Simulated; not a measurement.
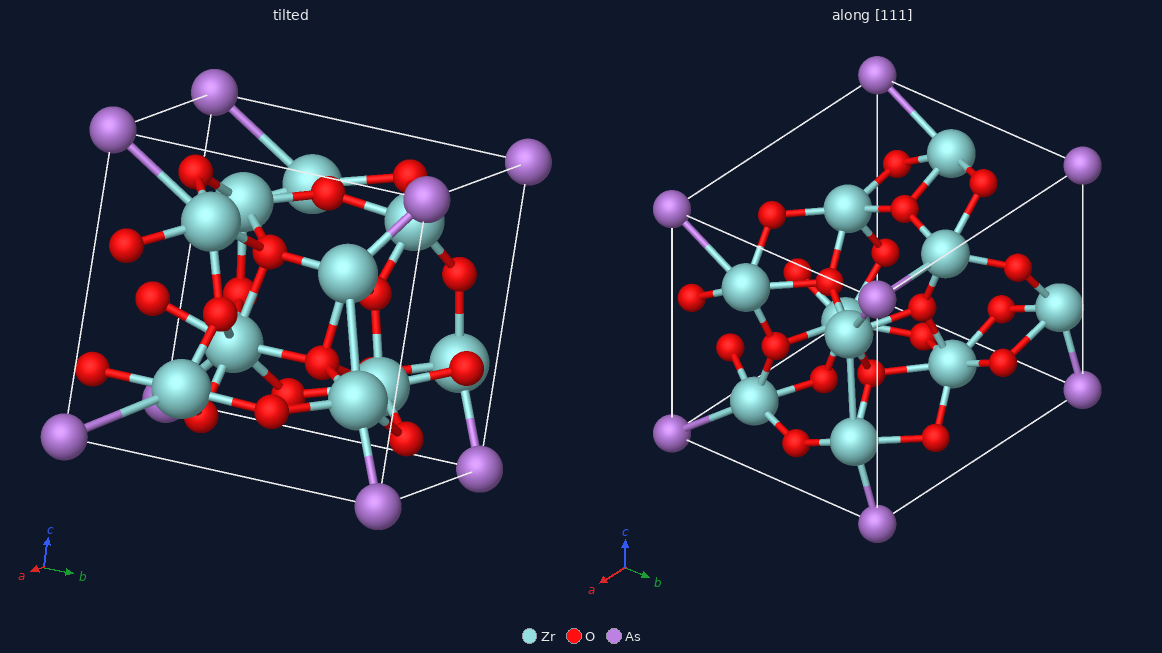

Drawn in the ball-and-stick manner and seen slightly off an axis and along [111]. The wireframe shows the cell (the run's own, in a reduced setting).

Notes on the structure:

- The structure is one of Zr₈AsO₁₅.
- Apart from translations it has no symmetry (space group P1).
- The cell has 24 atoms, namely 8 Zr, 1 As, 15 O.

Origin of the cell: a structure as deposited in the Crystallography Open Database, repeated into a supercell with a point defect put in. The atoms were relaxed in a fixed cell with the program, DFT, PBE, plane-wave PAW, scalar-relativistic.

At this level of theory the cell isn't at rest (compressed, at 7 GPa), so its distances can differ from those at equilibrium, the more so the softer the solid.

Time and hardware: the run behind this (24 atoms in its input) took 16 min on one thread of Arm Neoverse V1, with a peak memory of 0.85 GiB. The host was shared, and the program was a development build.
